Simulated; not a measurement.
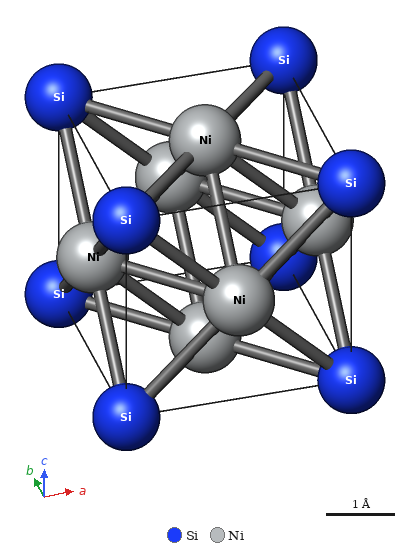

The starting point is crystalline SiNi3 (set up in Pm-3m). The picture is a ball-and-stick view of the cell of the calculation, seen from a free direction.

Method: DFT PBE, scalar-relativistic, plane waves, PAW. Set-up: plane-wave cutoff 420 eV; k-point mesh 12 × 12 × 12; occupations gaussian; smearing width 0.1 eV; no spin polarisation.

Change: All lengths are scaled by −2.0 % (volume −6.0 %), the atoms keeping their fractional coordinates. No relaxation follows.

Input file:
```yaml
crystal:
  lattice:
    - [3.4346909733, 0.0, 0.0]
    - [0.0, 3.4346909733, 0.0]
    - [0.0, 0.0, 3.4346909733]
  atoms:
    - { symbol: Si, position: [0.0, 0.0, 0.0] }
    - { symbol: Ni, position: [0.0, 0.5, 0.5] }
    - { symbol: Ni, position: [0.5, 0.0, 0.5] }
    - { symbol: Ni, position: [0.5, 0.5, 0.0] }
basis:
  ecutwfc: 420
kpoints:
  mp_grid: { grid: [12, 12, 12] }
hamiltonian:
  xc: pbe
scf:
  occupations: { method: gaussian, width: 0.1 }
output:
  forces: true
  stress: true
  eigenvalues: true
```

Command:
```bash
dft run input.yaml --threads 1 --pin off --max-ram 2560MiB --backend cpu --events-out ev --progress --plain --runs-dir out
```

Question: Predict the response.

Answer: Some distances before and after: Ni–Si 2.479 → 2.429 Å, Ni–Ni 2.479 → 2.429 Å. The space group stays Pm-3m (No. 221). The energy rises by 29.1 meV per atom. The pressure goes from 0.0 to 15.3 GPa. All forces vanish by symmetry.

The changed structure in the same view:

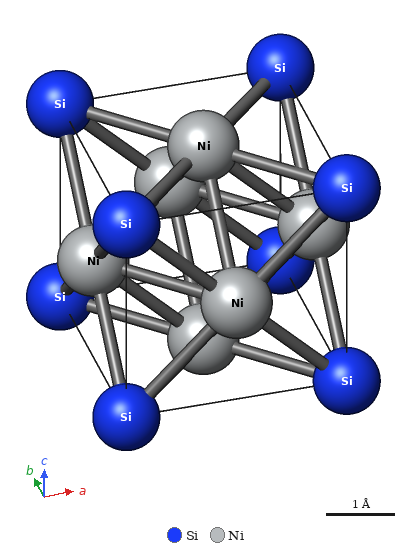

Limits of the set-up: an element that often carries a moment was run without spin polarisation.

Run times: of two timed runs behind this (PBE single point; inputs of 4 atoms), the shorter took 2.9 s of wall time and the longer 31 s, on one thread of Intel Xeon 6975P-C (Granite Rapids) or Intel Xeon Platinum 8581C (Emerald Rapids). The hosts were shared, so the times are rough. The program was a development build.
